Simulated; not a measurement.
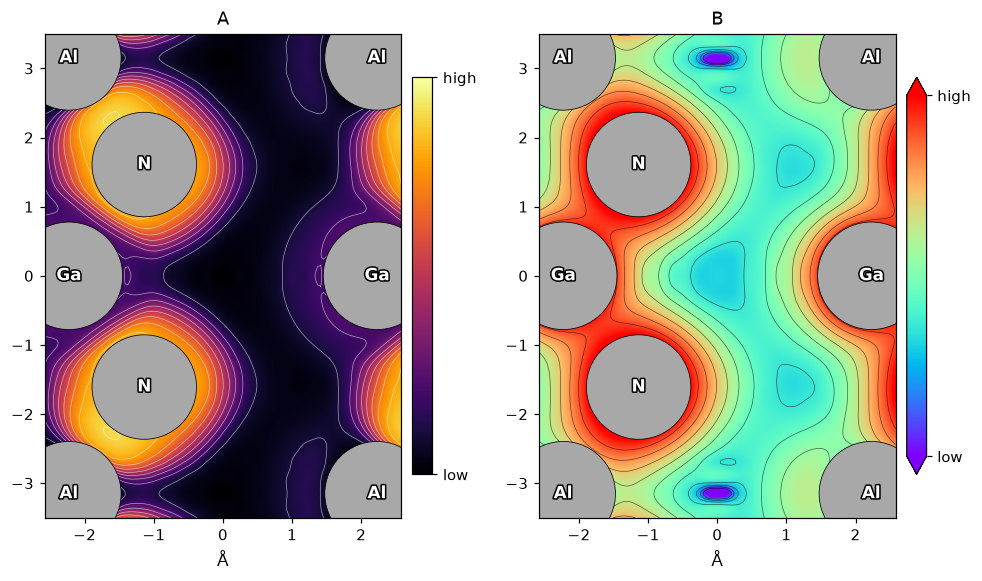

AlGa$_{3}$N$_{4}$: 2 fields on the (11̄0) plane of the conventional cell, with unlabelled colour scales. Grey discs cover the atomic cores.

Space group P-43m; a cell that goes back to a database of computed crystals (as listed there, or changed since), not necessarily the ambient phase; started from the database structure prototype, which need not be the ambient phase.

The calculation used DFT, r2SCAN+rVV10, plane waves, PAW.

```
Al Ga N
1.0
     4.45710    0.00000    0.00000
     0.00000    4.45710    0.00000
     0.00000    0.00000    4.45710
Al Ga N
1 3 4
Direct
  0.00000 0.00000 0.00000
  0.50000 0.50000 0.00000
  0.50000 0.00000 0.50000
  0.00000 0.50000 0.50000
  0.75532 0.75532 0.24468
  0.75532 0.24468 0.75532
  0.24468 0.75532 0.75532
  0.24468 0.24468 0.24468
```

The panels show electron localisation function and valence pseudo-density in some order. Assign them.

Answer. Panel A: electron localisation function. Panel B: valence pseudo-density. From the grid: Al–N (1.89 Å): ρ is about 0.7 e/Å³ halfway; the ELF peaks at about 0.90 between the atoms, as expected for a shared but strongly polarised pair. Ga–N (1.94 Å): ρ is about 0.75 e/Å³ halfway; the ELF peaks at about 0.85 in the valence shell of N, 0.7 Å from its nucleus, and is about 0.45 at the midpoint.

The r2SCAN+rVV10 single point behind this (8 atoms in its input) took 6.7 s of wall time on 4 threads of Arm Neoverse V2, with a peak memory of 0.63 GiB. Command: `dft run input.yaml --threads 4 --pin off --max-ram 4608MiB --backend cpu --events-out ev --progress --plain --runs-dir out`. The host was shared, and the program was a development build.
